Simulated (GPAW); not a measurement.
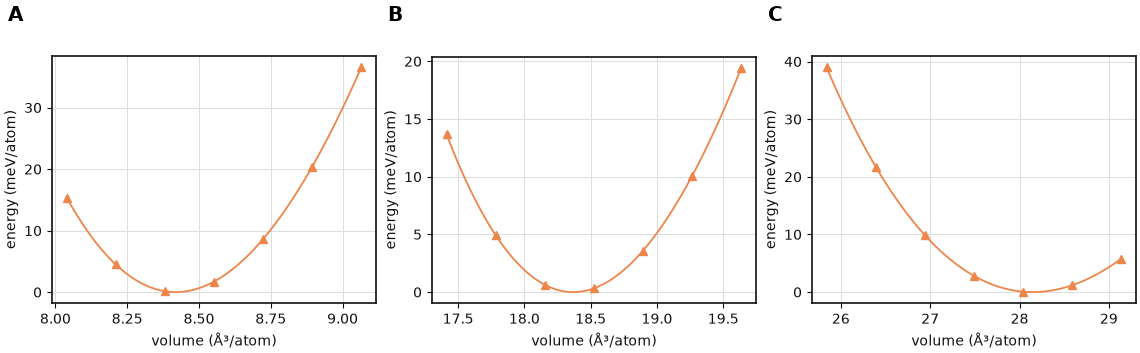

Each panel shows the energy against volume for one of these solids: Ge, I4_1/amd (No. 141); InAs, F-43m (No. 216); TiB₂, P6/mmm (No. 191).

Calculation (GPAW 26.7.0): PAW DFT in plane waves, on a grid or in atomic orbitals, no spin polarisation; energies at scaled volumes of the given cell, shape and fractions fixed, counted from the fit's minimum, third-order Birch-Murnaghan fit. Level: PBEsol.

> Which panel belongs to which solid?

A is TiB₂ (energy from 0.14 meV/atom to 36.56 meV/atom, V0 8.419 Å³/atom, B0 266 GPa); B is Ge (energy from 0.33 meV/atom to 19.43 meV/atom, V0 18.37 Å³/atom, B0 80.2 GPa); C is InAs (energy from 0.07 meV/atom to 38.98 meV/atom, V0 28.15 Å³/atom, B0 56.5 GPa).

For Ge, limits of the calculation: the atomic fractions, and in a volume scan the shape, are frozen while scaling, which makes layered, chain and framework solids too stiff.

For TiB₂, limits of the calculation: the atomic fractions, and in a volume scan the shape, are frozen while scaling, which makes layered, chain and framework solids too stiff.

Run times: 3 timed runs behind this (PBEsol equation of state; inputs of 2 to 3 atoms) took 35 s to 8 min of wall time each, on one thread of various Intel Xeon processors. The hosts were shared with other jobs, which can slow a run.
